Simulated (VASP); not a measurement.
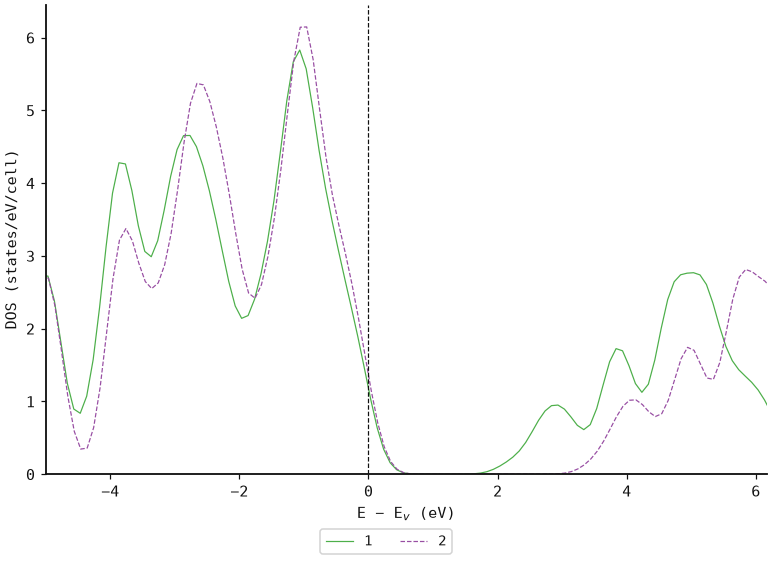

Total densities of states of cubic perovskite-type KTaO₃, space group Pm-3m (No. 221), 5 atoms in the cell (cubic a = 3.989 Å), by two methods on the same cell. The DOS curves are built from the levels of the k mesh with Gaussians 0.55 eV wide, which also blur the band edges; ripples of that width can come from the mesh. Each is counted from its own valence-band top.

> Which curve is which? The methods: TB-mBJ, PBE.

1 is PBE; 2 is TB-mBJ. PBE gives a gap of 2.17 eV and TB-mBJ gives a gap of 3.50 eV.

Settings. PBE: VASP PAW PBE potentials, release 64 (K_sv, Ta_pv, O), no spin polarisation, no spin-orbit coupling, 8×8×8 k mesh, 520 eV cutoff, Gaussian smearing of 0.03 eV (VASP 6.6.1). TB-mBJ: VASP PAW PBE potentials, release 64 (K_sv, Ta_pv, O), no spin polarisation, no spin-orbit coupling, 8×8×8 k mesh, 520 eV cutoff, Gaussian smearing of 0.03 eV (VASP 6.6.1).

Gaps are the smallest over all k points computed. Spin-orbit coupling is left out, which matters for Ta. TB-mBJ: the PAW data sets were made with another functional. TB-mBJ: this is a model potential built to give gaps, with no total energy. LDA, GGA and most meta-GGA functionals understate gaps. The cell is at 6 GPa in PBE.

Wall times with 5 atoms in the input: PBE band structure, 64 s; TB-mBJ band structure, 2.1 min. They ran on 2 MPI ranks of Intel Xeon Platinum 8559C (Emerald Rapids). Launch command: `mpirun -np 2 vasp_std > vasp.out`. The times give a sense of scale, and aren't a controlled comparison. The hosts were shared with other jobs, which can slow a run.
